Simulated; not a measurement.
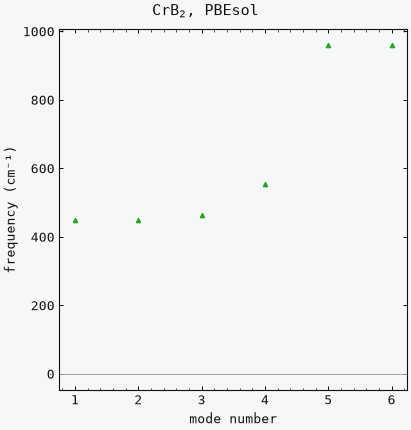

Plotted: zone-centre optical phonon frequencies (the three acoustic modes are left out) for CrB₂, space group P6/mmm (No. 191).

Starting cell:
```yaml
crystal:
  lattice:
    - [2.95127, 0.00000, 0.00000]
    - [-1.47563, 2.55587, 0.00000]
    - [0.00000, 0.00000, 2.86867]
  atoms:
    - { symbol: Cr, position: [0.00000, 0.00000, 0.00000] }
    - { symbol: B, position: [0.33333, 0.66667, 0.50000] }
    - { symbol: B, position: [0.66667, 0.33333, 0.50000] }
```

How it was computed, with an electronic-structure code: harmonic phonon frequencies at the zone centre with atoms at rest in the given cell, without the long-range term of polar modes, the three translations left out, imaginary frequencies are negative; plane waves with PAW datasets, Γ-centred k mesh. Level: PBEsol, collinear spin. The state reached is ferromagnetic.

wave cutoff 420 eV; k mesh 18×18×14; occupations Gaussian; smearing width 0.2 eV; pressure 6 GPa; phonon method linear response.

This calculation gives: highest mode 960.2 cm⁻¹ and lowest optical mode 449.0 cm⁻¹.

Now the cell is expanded by 2.4 % in volume, to 7.39 Å³/atom, with shape and atoms relaxed (pressure 0 GPa against 6). Predict the effect.

The highest mode falls from 960.2 to 946.6 cm⁻¹ (−1.4 %) and the lowest optical mode falls from 449.0 to 427.5 cm⁻¹ (−4.8 %). The shift of the highest mode amounts to a Grüneisen parameter of 0.60.

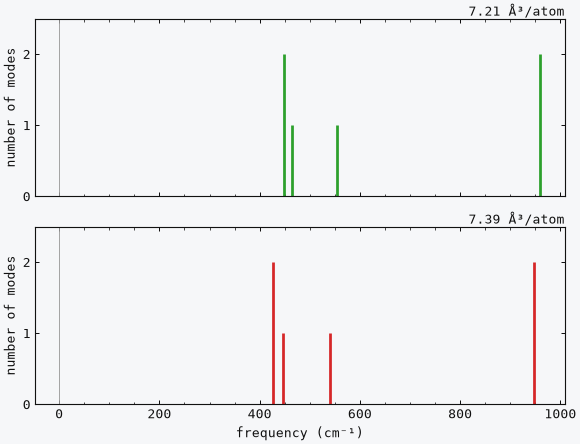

The two results together.

For both, limits of the calculation: a known weakness of the program can leave such a cell on a higher state; metal sensitive to the k mesh.

Cost: of two timed runs behind this, the shorter took 2.6 min of wall time and the longer 3.5 min, on one thread of Arm Neoverse V1 or Arm Neoverse V2. For example: PBEsol phonon run, 2.6 min. Launch command: `dft run input.yaml --threads 1 --pin off --max-ram 3072MiB --backend cpu --events-out ev --progress --plain --runs-dir out`. The hosts were shared, and the program was a development build.
